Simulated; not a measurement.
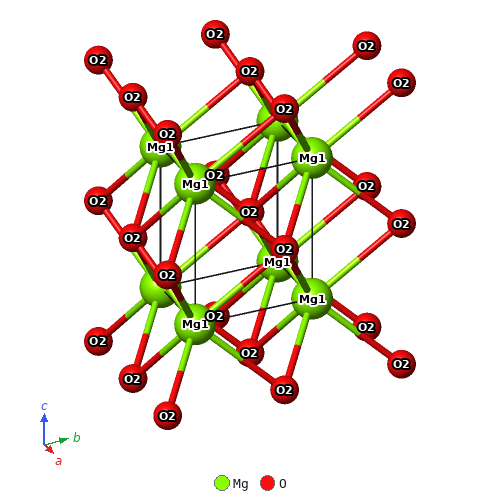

The system is MgO (P-6m2, No. 187; 2 atoms in the cell); the picture shows the reference structure. The cell is strained homogeneously, by one strain along x and y and another along z, with fractional coordinates fixed (x along [1 0 0], z along [0 0 1] of the conventional cell). The first coordinate is: strain along x and y; the second: strain along z. The grid has 5 × 5 points. Points are written as (first, second). All energies are given in meV/atom relative to the lowest grid point. The reference cell is the one listed in the database, not relaxed at this level. The calculation used an electronic-structure code, DFT PBE, scalar-relativistic, plane waves, PAW. Settings: cutoff 420 eV, k-mesh 9×9×8 in the order of the run's cell vectors, gaussian smearing 0.05 eV, no spin polarisation.

Its coordinates:

```
CELL_PARAMETERS angstrom
2.93802 0.00000 0.00000
-1.46901 2.54440 0.00000
0.00000 0.00000 2.67968
ATOMIC_POSITIONS crystal
Mg 0.00000 0.00000 0.00000
O 0.33333 0.66667 0.50000
```

Range: strain along x and y from −3.0 to 3.0 %; strain along z from −3.0 to 3.0 %.

### What will the energy surface look like?

The lowest grid point is at (0.0 %, 0.0 %). No other kind of well shows on this grid. The highest grid point, (−3.0 %, 3.0 %), lies 41.6 meV/atom above the lowest. Round the minimum the two coordinates are weakly coupled (coupling −0.08 in units of the two stiffnesses). The gap on the k-mesh is 3.0 eV at the lowest point and runs from 2.4 to 3.7 eV over the map.

```
strain along z ↓, strain along x and y →  −3.0  −1.5   0.0   1.5   3.0
                                     3.0  41.6  21.7  14.3  18.1  32.0
                                     1.5  29.3  10.2   3.6   8.4  23.4
                                     0.0  24.3   5.8   0.0   5.6  21.6
                                    −1.5  27.0   9.1   3.9  10.3  27.1
                                    −3.0  38.2  20.6  15.9  22.9  40.6
```

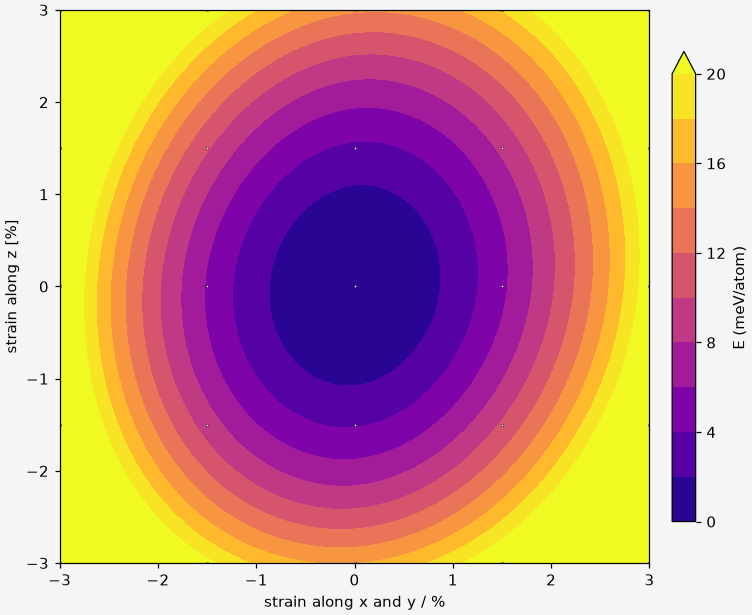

The picture shows filled contours, dots at the grid points, one colour for all values above the top of the scale. Between grid points the surface is interpolated.
